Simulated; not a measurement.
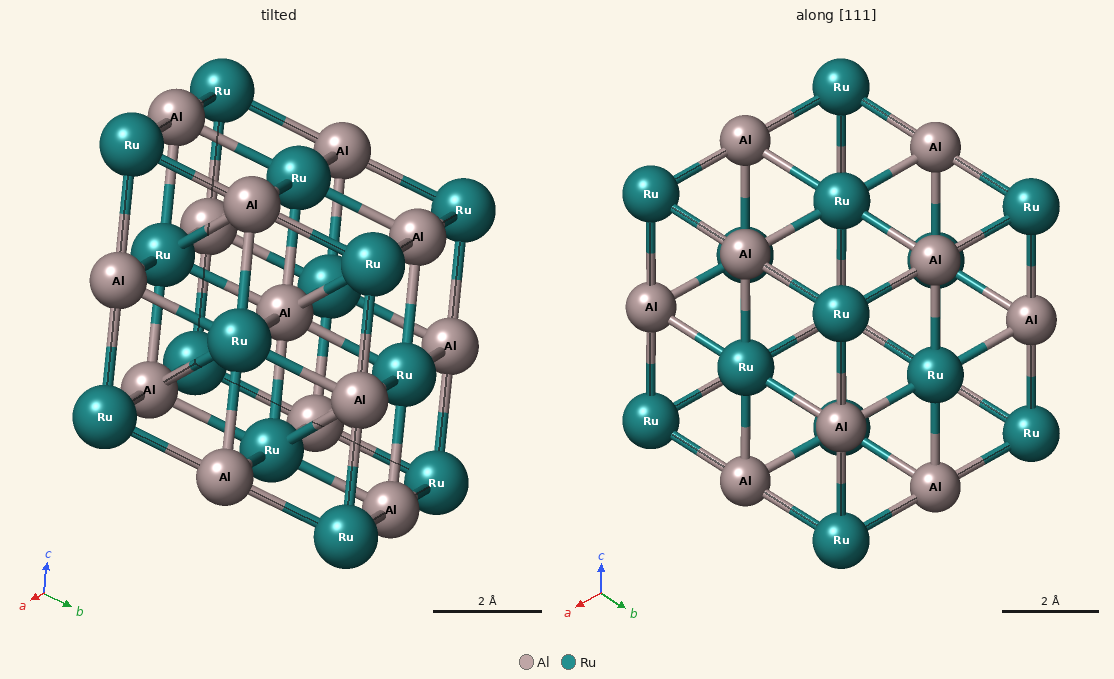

Crystal structure, ball-and-stick style, seen slightly off an axis and along [111]. The wireframe shows the unit cell. Cell: a = 4.954 Å, b = 5.025 Å, c = 5.100 Å, α = 110.33°, β = 106.88°, γ = 106.61°.

Give a description of the structure.

- The material is AlRu.
- There is no symmetry operation other than the lattice translations (P1).
- It is a distorted form of a primitive cubic structure, space group Pm-3m (No. 221) within 0.45 Å: caesium chloride (CsCl, B2) type.
- Counting shared atoms by their share gives 4 Al, 4 Ru, or 8 atoms.

Provenance: a structure as deposited in the Crystallography Open Database. The cell was then strained or its atoms displaced on purpose. An electronic-structure calculation with the program was run on it.

The LDA single point behind this (8 atoms in its input) needed 39 s of wall time on 2 threads of Intel Xeon Platinum 8259CL (Skylake/Cascade Lake), with a peak memory of 1 GiB. The host was shared, and the program was a development build.
